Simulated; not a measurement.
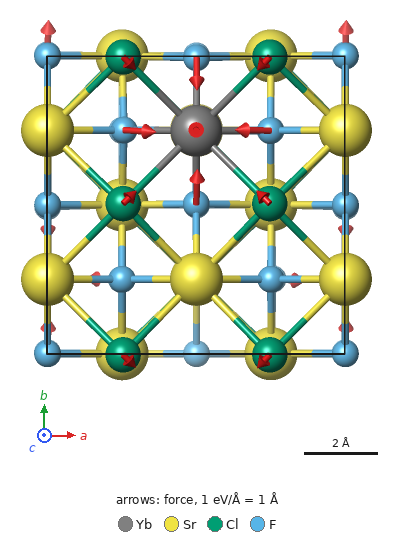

Starting geometry of a defect cell of composition Sr7YbCl8F8 (cell charge +1) with the computed forces as red arrows. Style: ball-and-stick. Shown: the conventional cell (2 times the calculation's cell) (origin shifted), along the c axis. Lengths and directions refer to the drawn axes.

Theory: DFT PBEsol+U, scalar-relativistic, plane waves, PAW.

The input:
```yaml
crystal:
  lattice:
    - [-8.1703921649, 0.0, 0.0]
    - [0.0, 8.1703921649, 0.0]
    - [4.0851960824, -4.0851960824, -6.9132690823]
  atoms:
    - { symbol: Yb, position: [0.0962950135, 0.8445545728, 0.1928010748], spin: 1.0 }
    - { symbol: Sr, position: [0.1015272279, 0.3504233887, 0.202053599] }
    - { symbol: Sr, position: [0.6014937055, 0.8503003453, 0.2021658849] }
    - { symbol: Sr, position: [0.6008686063, 0.3497260117, 0.2008260941] }
    - { symbol: Sr, position: [0.1496814161, 0.8984929802, 0.7984481226] }
    - { symbol: Sr, position: [0.1498748745, 0.3989645596, 0.7987798438] }
    - { symbol: Sr, position: [0.6499794772, 0.8984322233, 0.7985922536] }
    - { symbol: Sr, position: [0.6500384118, 0.3986286107, 0.7985986386] }
    - { symbol: Cl, position: [0.9314391434, 0.1728574108, 0.3544878903] }
    - { symbol: Cl, position: [0.9314630106, 0.6804236382, 0.3541800499] }
    - { symbol: Cl, position: [0.4239449327, 0.172776665, 0.3543424295] }
    - { symbol: Cl, position: [0.4235241045, 0.6803196542, 0.3540332401] }
    - { symbol: Cl, position: [0.8233781777, 0.0721909794, 0.6459134506] }
    - { symbol: Cl, position: [0.820095323, 0.5690984698, 0.6392989538] }
    - { symbol: Cl, position: [0.3192651624, 0.0679057468, 0.6371929443] }
    - { symbol: Cl, position: [0.3234573125, 0.5722667301, 0.6458188998] }
    - { symbol: F, position: [0.759119534, 0.7521958511, 0.0038769891] }
    - { symbol: F, position: [0.7508507633, 0.249232098, 1.78838e-05] }
    - { symbol: F, position: [0.2480218058, 0.7481877723, -0.0005149963] }
    - { symbol: F, position: [0.2501348734, 0.2492104347, -0.0001263122] }
    - { symbol: F, position: [0.0002059676, 0.5028819532, 0.0009458375] }
    - { symbol: F, position: [0.0025478272, -0.0048771416, 0.0037786308] }
    - { symbol: F, position: [0.5005669521, 0.4995084603, -6.7371e-05] }
    - { symbol: F, position: [0.5004307342, -0.001019477, -6.4322e-06] }
  host:
    lattice:
      - [4.0851960824, 0.0, 0.0]
      - [0.0, 4.0851960824, 0.0]
      - [0.0, 0.0, 6.9132690823]
    atoms:
      - { symbol: Sr, position: [0.0, 0.5, 0.7986839807] }
      - { symbol: Sr, position: [0.5, 0.0, 0.2013160193] }
      - { symbol: Cl, position: [0.5, 0.0, 0.6436237009] }
      - { symbol: Cl, position: [0.0, 0.5, 0.3563762991] }
      - { symbol: F, position: [0.5, 0.5, 0.0] }
      - { symbol: F, position: [0.0, 0.0, 0.0] }
total_charge: 1
basis:
  ecutwfc: 420
  xc_grid: 2
kpoints:
  mp_grid: { grid: [2, 2, 2], shift: [0.0, 0.0, 0.0] }
hamiltonian:
  xc: pbesol
  hubbard: { sites: [{ species: Yb, l: f, u_eff: 6.0 }] }
scf:
  occupations: { method: gaussian, width: 0.02 }
  lower_state_search: "off"
output:
  forces: true
  stress: false
  eigenvalues: true
  populations: true
  hubbard: { sites: [{ species: Yb, l: f }] }
  charged_corrections:
    defect_position: [0.10065801, 0.85065801, 0.20131602]
    epsilon: [[8.9454, 0.0, 0.0], [0.0, 8.9454, 0.0], [0.0, 0.0, 8.6222]]
  write_density: true
  write_potential: true
  elf: true
  volumetric_format: npy
magnetization:
  spin_polarized: true
relax:
  adjacent_minimum: "off"
  f_tol: 0.03
  max_steps: 40
checkpoint:
  read: start.run
  write: ck
  compress: false
  write_wavefunctions: false
  write_every: 100000
```

Run as
```bash
dft run input.yaml --threads 8 --pin off --max-ram 14336MiB --backend cpu --events-out ev --progress --plain --runs-dir out
```

### Is this structure relaxed? If not, where do the atoms go?

It isn't relaxed: the largest force vector, on F19, is 1.17 eV/Å. The atoms end up moving mostly along the starting forces (cosine between the two patterns 0.87). The largest move is that of F19, 0.17 Å roughly along [−3 0 1]. By element the largest moves are F 0.17 Å, Cl 0.16 Å, Yb 0.07 Å, Sr 0.04 Å. The lattice vectors keep their values. Near-neighbour distances that change, for instance: Yb1–F19 2.430 → 2.219 Å, Yb1–F21 2.406 → 2.219 Å, Yb1–F22 2.391 → 2.219 Å, Yb1–F17 2.375 → 2.219 Å. Among the angles between lasting bonds that change: Yb1–Cl9–Sr6 112.2° → 116.6°, Yb1–F19–Sr5 108.4° → 112.2°, Sr2–F21–Sr6 107.7° → 104.0°. After 4 accepted moves (5 points after the start) the energy has fallen by 0.620 eV per cell of the calculation. The largest force component goes from 0.98 to 0.015 eV/Å. 1 step only repeated the SCF at the same geometry.

Limits of the set-up: the periodic images lie only 8.2 Å apart, so the values are limited by the cell's size; the cell is charged, on a uniform background, and energies carry no finite-size correction.
